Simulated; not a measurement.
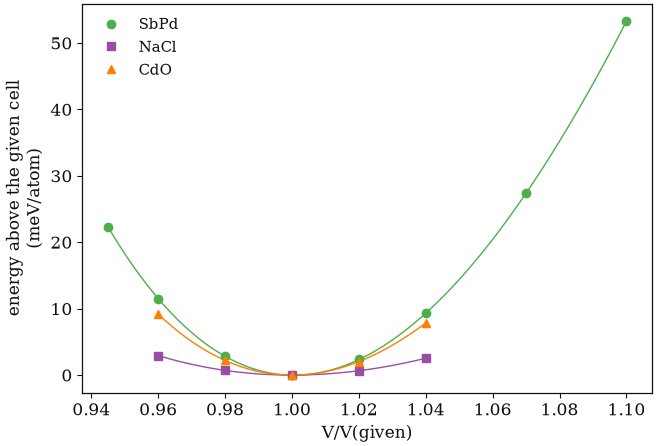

Plotted: energy above the given cell against V/V(given), with one curve for each compound, for CdO, NaCl and SbPd (all in space group Fm-3m (No. 225)).

How it was computed, with an electronic-structure code: plane-wave density functional theory, PAW datasets, Gaussian smearing 0.05 eV: equation of state, the given cell scaled in volume with shape and atoms relaxed at each volume (as far as symmetry leaves them free); third-order Birch-Murnaghan fit. Level: PBE, no spin polarisation.

- PAW set: soft_2
- wave cutoff: 420 eV

Settings that differ: SbPd: k mesh 12×12×12; NaCl: k mesh 10×10×10; CdO: k mesh 12×12×12; V(given) differs: SbPd 21.41 Å³/atom, NaCl 23.10 Å³/atom, CdO 13.55 Å³/atom.

Give the values behind the plot as a table.

SbPd:
| V/V(given) | energy above the given cell (meV/atom) |
| --- | --- |
| 0.945 | 22.32 |
| 0.960 | 11.50 |
| 0.980 | 2.83 |
| 1.000 | 0.00 |
| 1.020 | 2.35 |
| 1.040 | 9.32 |
| 1.070 | 27.38 |
| 1.100 | 53.28 |

NaCl:
| V/V(given) | energy above the given cell (meV/atom) |
| --- | --- |
| 0.96 | 2.94 |
| 0.98 | 0.71 |
| 1.00 | 0.00 |
| 1.02 | 0.66 |
| 1.04 | 2.54 |

CdO:
| V/V(given) | energy above the given cell (meV/atom) |
| --- | --- |
| 0.96 | 9.19 |
| 0.98 | 2.21 |
| 1.00 | 0.00 |
| 1.02 | 2.03 |
| 1.04 | 7.85 |

Time and hardware: 18 of the runs behind this (PBE single point; inputs of 2 atoms) took 0.4 to 11 s of wall time each (median 1.4 s), on 2 to 4 threads of Arm Neoverse V2. Launch command of the longest: `dft run input.yaml --threads 2 --pin off --max-ram 2662MiB --backend cpu --events-out ev --progress --plain --runs-dir out`. The hosts were shared, so the times are rough. The program was a development build.
